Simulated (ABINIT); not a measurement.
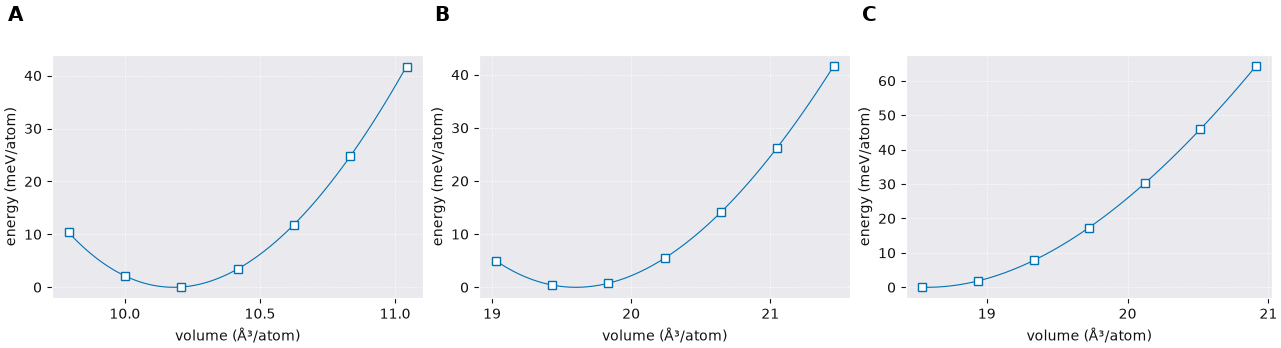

Each panel shows the energy against volume for one of these solids: AlN, F-43m (No. 216); GaP, F-43m (No. 216); ZnS, F-43m (No. 216).

Method: plane-wave DFT, no spin polarisation; energies at scaled volumes of the given cell, shape and fractions fixed, counted from the fit's minimum, third-order Birch-Murnaghan fit (ABINIT 10.8.3). Level: LDA-PZ.

Question: Which panel belongs to which solid?

Answer: A is AlN (energy from 0.05 meV/atom to 41.72 meV/atom, V0 10.18 Å³/atom, B0 210 GPa); B is GaP (energy from 0.43 meV/atom to 41.58 meV/atom, V0 19.6 Å³/atom, B0 89.8 GPa); C is ZnS (energy from 0.01 meV/atom to 64.18 meV/atom, V0 18.58 Å³/atom, B0 87.2 GPa).

For AlN, limits of the calculation: pressures at fixed basis lie under the slope of the energies.

For GaP, limits of the calculation: pressures at fixed basis lie under the slope of the energies.

For ZnS, limits of the calculation: the fit and the printed pressures don't fully agree, or the minimum lies near the end of the range; pressures at fixed basis lie under the slope of the energies; the cutoff is too low for a sound stress, which is left out.

Time and hardware: 3 timed runs behind this (LDA-PZ equation of state; inputs of 2 atoms) took 76 s to 2 min of wall time each, on one thread of various Arm Neoverse and Intel Xeon processors. Launch command: `abinit run.abi > log 2>&1`. The hosts were shared with other jobs, which can slow a run.
